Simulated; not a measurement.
## MnGe: an electron-density study

Space group P2_13; the calculation finds a residual pressure of about 3 GPa at this fixed cell; spin-polarised. Net moment 7.9 μB in the 8-atom cell of the calculation; other magnetic orders weren't tried. The cell comes from a database of computed structures, not from a measurement.

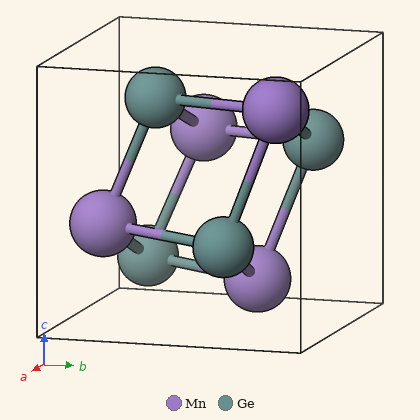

The conventional cell.

The calculation's input:

```
crystal:
  lattice:
    - [4.72500306, 0.0, 0.0]
    - [0.0, 4.72500306, 0.0]
    - [0.0, 0.0, 4.72500306]
  atoms:
    - { symbol: Mn, position: [0.63711182, 0.13711182, 0.36288818], spin: 4.0 }
    - { symbol: Mn, position: [0.13711182, 0.36288818, 0.63711182], spin: 4.0 }
    - { symbol: Mn, position: [0.36288818, 0.63711182, 0.13711182], spin: 4.0 }
    - { symbol: Mn, position: [0.86288818, 0.86288818, 0.86288818], spin: 4.0 }
    - { symbol: Ge, position: [0.34236337, 0.84236337, 0.65763663] }
    - { symbol: Ge, position: [0.84236337, 0.65763663, 0.34236337] }
    - { symbol: Ge, position: [0.65763663, 0.34236337, 0.84236337] }
    - { symbol: Ge, position: [0.15763663, 0.15763663, 0.15763663] }
magnetization:
  spin_polarized: true
basis:
  ecutwfc: 420
  fft_grid_basis: typed
kpoints:
  mp_grid: { grid: [8, 8, 8] }
hamiltonian:
  xc: pbe
scf:
  occupations: { method: gaussian, width: 0.05 }
output:
  forces: true
  stress: true
  eigenvalues: true
  bader: true
  write_density: true
  volumetric_format: npy
  populations: true
  elf: true
```

Launched as:

```sh
dft run input.yaml --threads 2 --pin off --max-ram 4096MiB --backend cpu --events-out ev --progress --plain --runs-dir out
```

The picture shows the conventional cell (a = 4.73 Å, b = 4.73 Å, c = 4.73 Å, α = 90.00°, β = 90.00°, γ = 90.00°).

All numbers below come from DFT PBE, scalar-relativistic, plane waves, PAW.

Core electrons are frozen (PAW), so the maps are meaningful between the atoms, not at the nuclei.

### 1. Bonding charge

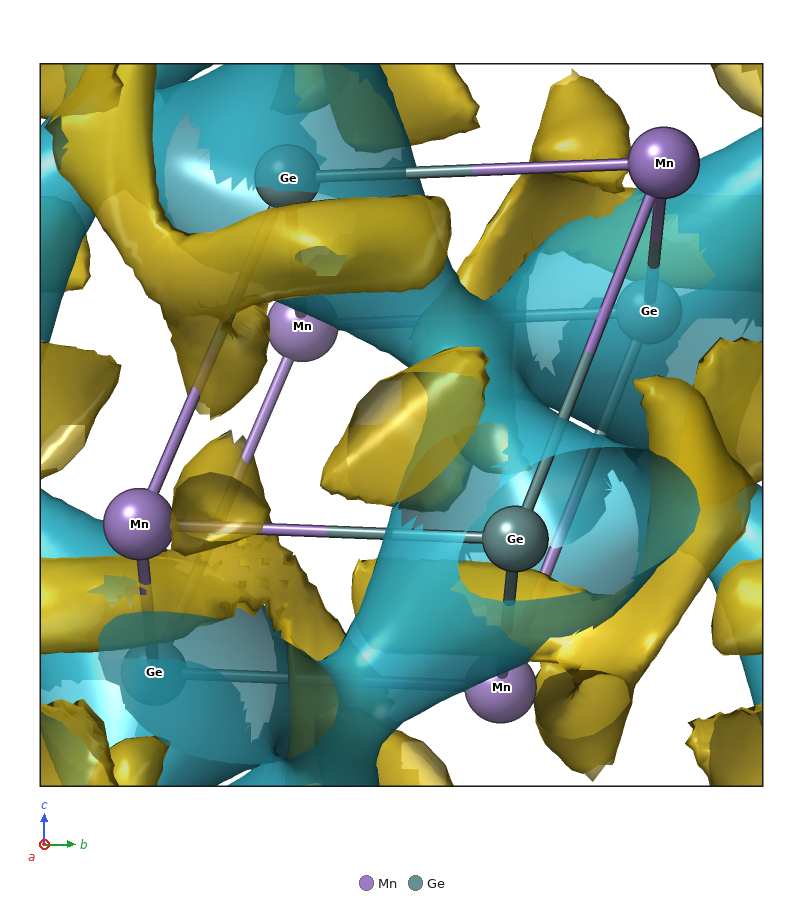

*Bonding charge density, ρ(crystal) − Σ ρ(neutral atoms): yellow surfaces at +0.03 and cyan ones at −0.03 e/Å³, in the conventional cell seen along the a axis (the regions close to the nuclei are left out). Cores are masked to 0.9 Å (Mn) and 0.8 Å (Ge).*

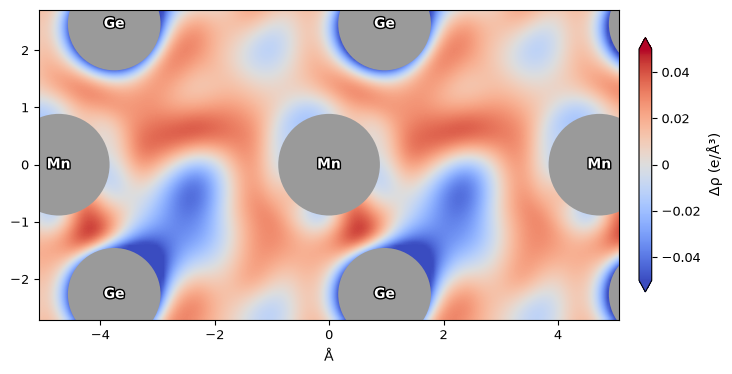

Also shown: a map on the (100) plane of the conventional cell, with grey discs over the atomic cores.

Q: What does the deformation density say about the bonding?

A: Ge–Mn (2.41 Å): Δρ is +0.05 e/Å³ at the midpoint. Mn–Mn (2.90 Å): Δρ is +0.013 e/Å³ at the midpoint (this contact isn't in the plane drawn). Ge–Ge (2.93 Å): Δρ is about zero at the midpoint (this contact isn't in the plane drawn). Over the whole cell, outside the masked cores, the largest gain, 0.05 e/Å³, lies 1.1 Å from a manganese nucleus and 1.3 Å from a germanium one, and the largest loss lies at the edge of the masked core of Ge. The rearranged charge, half the integral of |Δρ|, is about 0.14 e an atom. Bader charges: Mn +0.29 and Ge −0.29 e. Among metals such charges hang on how the charge between the atoms is shared out.

### 2. One group of states

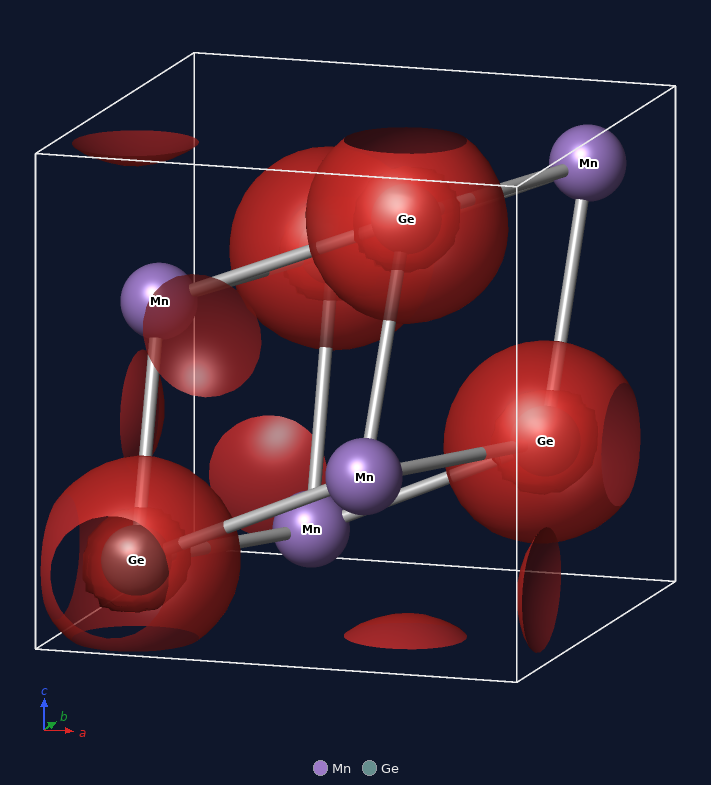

*Density of the Kohn–Sham states from −13.1 to −7.3 eV about the Fermi level (a separate group of bands), scaled to one electron a cell: red surface at 0.02 1/Å³, in the conventional cell seen slightly off an axis.*

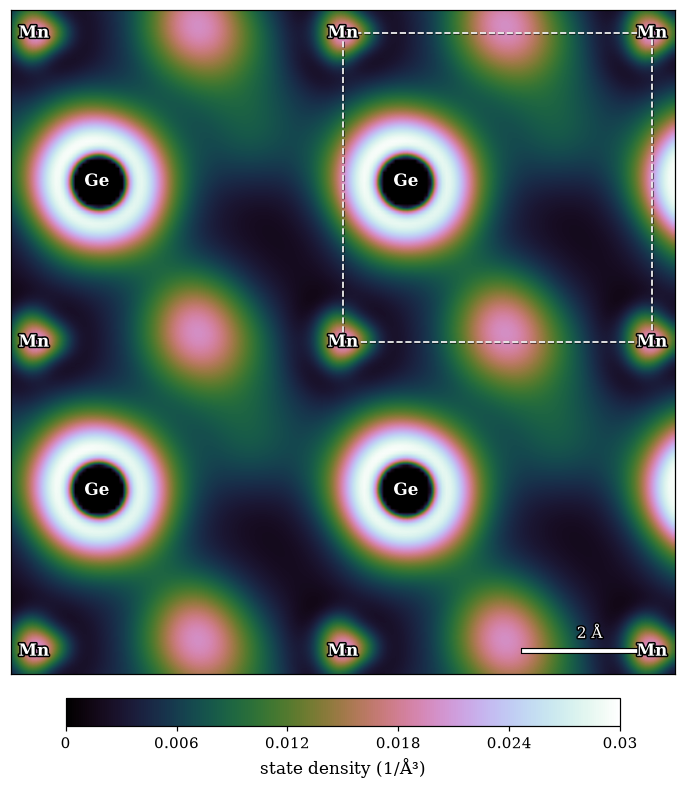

The same field as a map on the (100) plane of the conventional cell.

Q: Which atoms and orbitals make up these states?

A: Projected on a minimal set of atomic orbitals (Löwdin), they are Ge 4s (60 %), Ge 4p (20 %) and Mn 4s (10 %). At the bottom of an sp band the diffuse p orbitals of such a set take a share of s-like charge between the atoms, so the p share there is overstated.
In space (atomic cells sized by Bader volumes) the density divides as Ge about 75 % and Mn about 25 %.
The group holds 8 electrons when full, in the cell of the calculation (8 atoms).
Up and down spins contribute about equally.

### 3. Change of volume

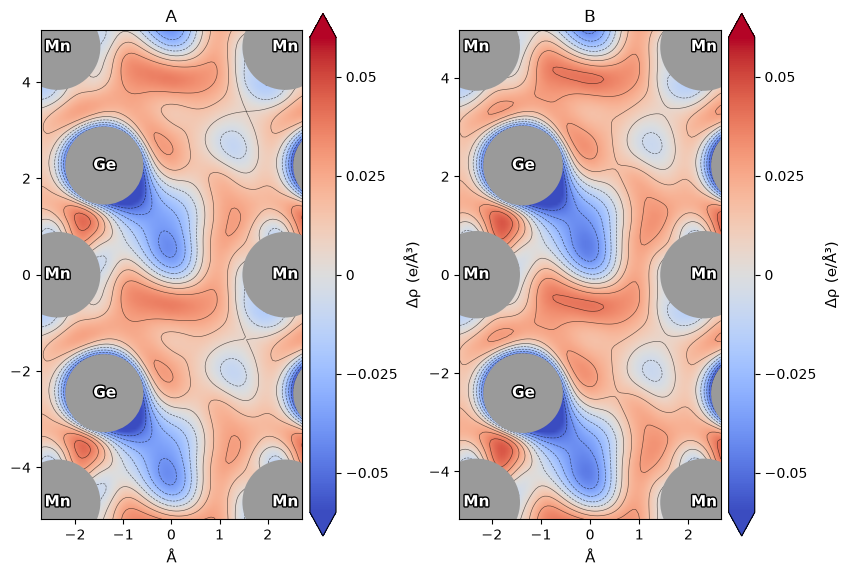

MnGe: deformation density on the (100) plane of the conventional cell at two volumes, with the same fractional coordinates and one colour scale. Grey discs cover the cores. Panel B has 94 % of the volume of panel A.

Q: What changes between the database cell and the scaled one?

A: From A to B, Ge–Mn goes from 2.41 to 2.36 Å, and Δρ at its midpoint from +0.05 to +0.06 e/Å³.
- The pressure is 3 GPa in A and 13 GPa in B.
- The rearranged charge is 0.14 e an atom in A and 0.15 e in B.
- The net moment is 7.93 μB a cell in A and 6.99 μB in B.

### 4. Moving an atom

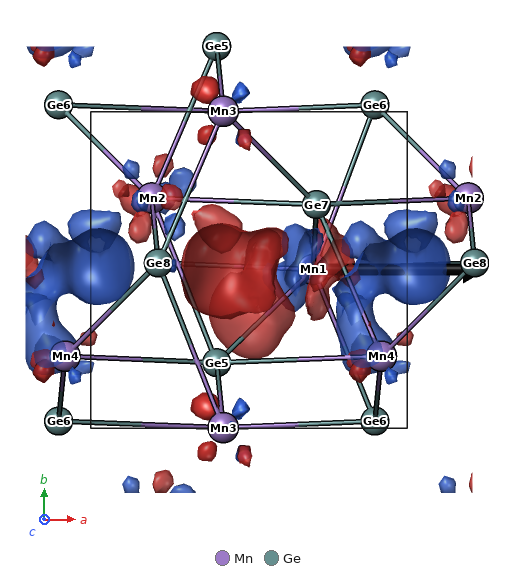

*Mn1 was moved by 0.05 Å along [1 0 0] in the axes of the cell drawn (arrow, not to scale). Change of the density less the rigid motion of the neutral atom's own density: blue surfaces at +0.003 and red ones at −0.003 e/Å³, in the cell of the calculation (origin moved) seen along the c axis.*

Q: Describe the electronic response.

A: About 0.05 e is rearranged in the cell. Outside the cores the largest gain, 0.007 e/Å³, lies 1.1 Å from a germanium nucleus and 1.5 Å from a manganese one, and the largest loss, 0.009 e/Å³, lies 1.0 Å from a manganese nucleus and 1.5 Å from a germanium one.

Q: How much does the computed force on the atom change?

A: The force on it changes by 0.46 eV/Å along the move, against it: a stiffness of about 9.2 eV/Å² for this sublattice shift.

### 5. Putting it together

The two pressures give a mean stiffness −ΔP/Δln V of about 166 GPa over this range, with the atoms held at their fractional positions.

Run times: 4.8 min (base cell), 2.2 min (state densities), 2.9 min (scaled cell) and 8.7 min (moved atom), on 2 threads of Intel(R) Xeon(R) Platinum 8259CL CPU @ 2.50GHz (Skylake/Cascade Lake), on a shared host.
